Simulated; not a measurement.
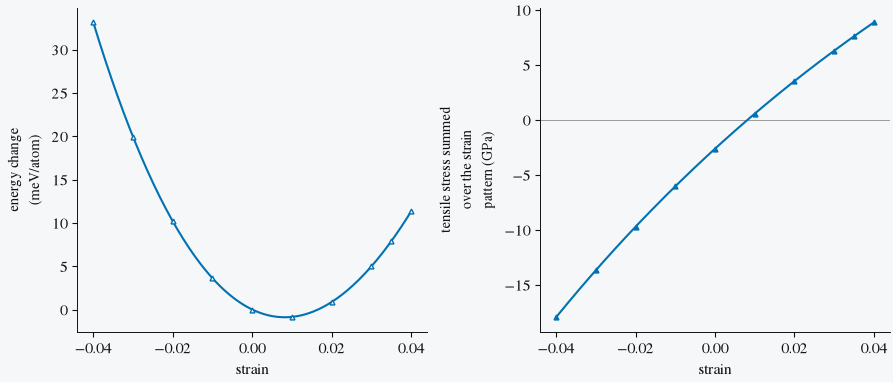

Computed with an electronic-structure code: homogeneous strain of a crystal along one Voigt pattern with engineering shear, fractional coordinates fixed, by plane-wave density functional theory with PAW datasets, free energies less that of the undisturbed cell; scalar-relativistic. Level: PBE, no spin polarisation.

- wave cutoff: 420 eV
- k mesh: 16×16×16
- occupations: Gaussian
- smearing width: 0.15 eV
- k shift: (0, 0, 0) (mesh steps)
- start: as given
- strain pattern: (1, 0, 0, 0, 0, 0) (xx yy zz yz xz xy with engineering shear)

Starting cell:
```xyz
2
Lattice="2.9916 0.0000 0.0000 0.0000 2.9916 0.0000 0.0000 0.0000 2.9916" Properties=species:S:1:pos:R:3 pbc="T T T"
Al    0.0000    0.0000    0.0000
Ru    1.4958    1.4958    1.4958
```

**Figure.** Energy change and tensile stress summed over the strain pattern against strain for AlRu, space group Pm-3m (No. 221).

The energy falls towards positive values, so the start isn't a stationary minimum along this path. The energy change is 33.13 meV/atom at strain −0.040 and 11.32 meV/atom at 0.040; the lowest computed point is at strain 0.010 (−0.85 meV/atom). The tensile stress summed over the strain pattern rises from −18.0 GPa at strain −0.040 to 8.9 GPa at 0.040, and changes sign near 0.008. The slope of stress against strain at the start, which at zero pressure is the clamped-ion constant C11, is 330 GPa.

Keep in mind: reference crystal is not relaxed.

Timing: 10 of the runs behind this (PBE single point; inputs of 2 atoms) took 3.1 to 6.2 s of wall time each (median 4.3 s), on one thread of Intel Xeon Platinum 8488C (Sapphire Rapids) or Intel Xeon at 2.7 GHz. Launch command: `dft run input.yaml --threads 1 --pin off --max-ram 2560MiB --backend cpu --events-out ev --progress --plain --runs-dir out`. The hosts were shared, so the times are rough. The program was a development build.
